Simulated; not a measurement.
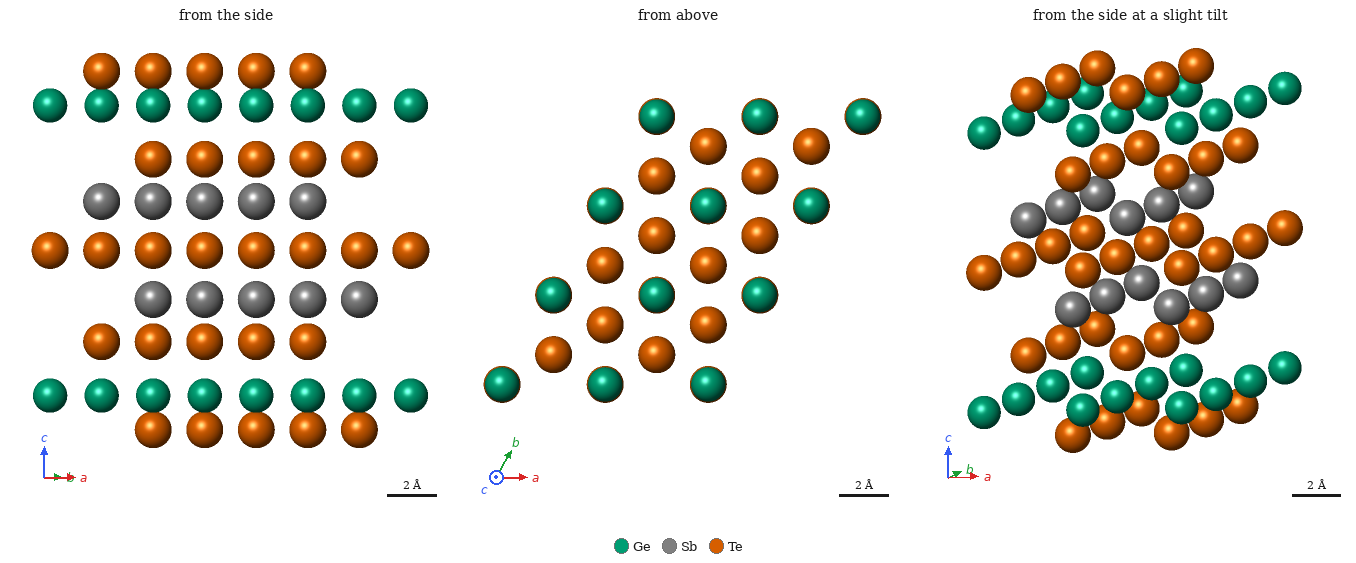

A spheres-only picture of a periodic slab, seen from the side, from above and from the side at a slight tilt. The surface normal points up in side views; the vacuum is left out. 2×3 cells are drawn in the plane, with atoms at the edges repeated.

The cell holds 2 Ge, 2 Sb, 5 Te.

Which elements lie outermost on each side?

Answer. The top face ends in Te, the bottom face in Te. The two faces are alike.

What is the slab's thickness, atom centre to atom centre?

Answer. About 15 Å from the lowest to the highest atom.

What is the stacking of atomic planes, top to bottom?

Answer. Nine planes: Te / Ge / Te / Sb / Te / Sb / Te / Ge / Te.

The structure comes from a structure listed in the Materials Project. The crystal was then opened or pressed together across a cut. It went into a calculation with the program.

Time and hardware: the PBE single point behind this (9 atoms in its input) took 32 s of wall time on 2 threads of Arm Neoverse V2, with a peak memory of 1.2 GiB. The host was shared, so the time is rough. The program was a development build.
